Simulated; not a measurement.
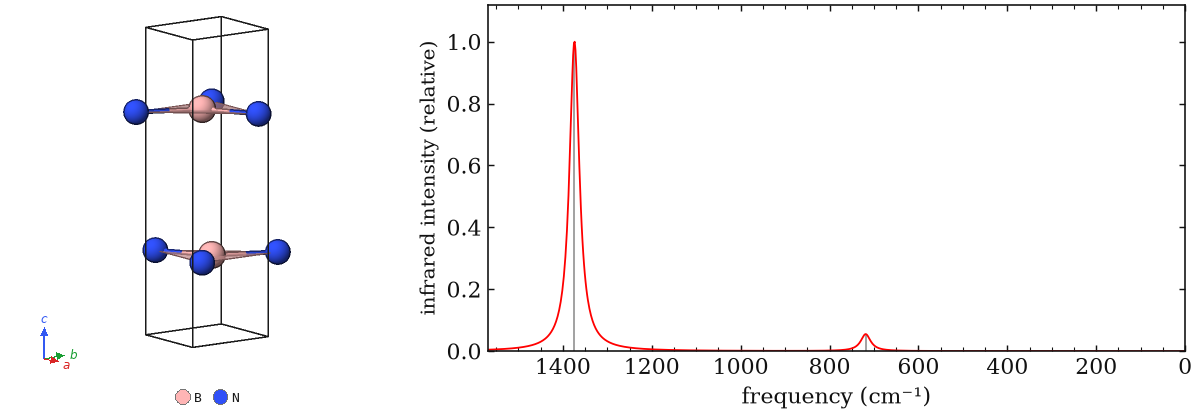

The plot gives the computed infrared spectrum of the zone-centre phonons for BN, space group P6_3/mmc (No. 194). Lines are broadened by Lorentzians of 27 cm⁻¹ full width; the spectrum is scaled to its strongest line. These are zero-field (TO) frequencies; inactive modes don't show. The conventional cell is drawn beside the plot.

Structure:
```
B N
1.0
     2.49846    0.00000    0.00000
    -1.24923    2.16373    0.00000
     0.00000    0.00000    6.24922
B N
2 2
Direct
  0.33333 0.66667 0.25000
  0.66667 0.33333 0.75000
  0.33333 0.66667 0.75000
  0.66667 0.33333 0.25000
```

Method: infrared-active and silent optical phonons at the zone centre of an insulator with atoms at rest in the given cell, intensity summed over the level, zero macroscopic field, imaginary frequencies are negative; PAW. Level: PBEsol, no spin polarisation.

wave cutoff 420 eV; k mesh 12×12×4; occupations fixed; pressure 3 GPa.

Question: Which are the strongest infrared lines?

Answer: The strongest infrared line is at 1373.9 cm⁻¹, and no other reaches 6 % of it.

Time and hardware: the PBEsol phonon run behind this took 75 s (wall time) on one thread of Arm Neoverse N1. Command: `dft run input.yaml --threads 1 --pin off --max-ram 1228MiB --backend cpu --events-out ev --progress --plain --runs-dir out`. The host was shared with other jobs. The program was a development build.
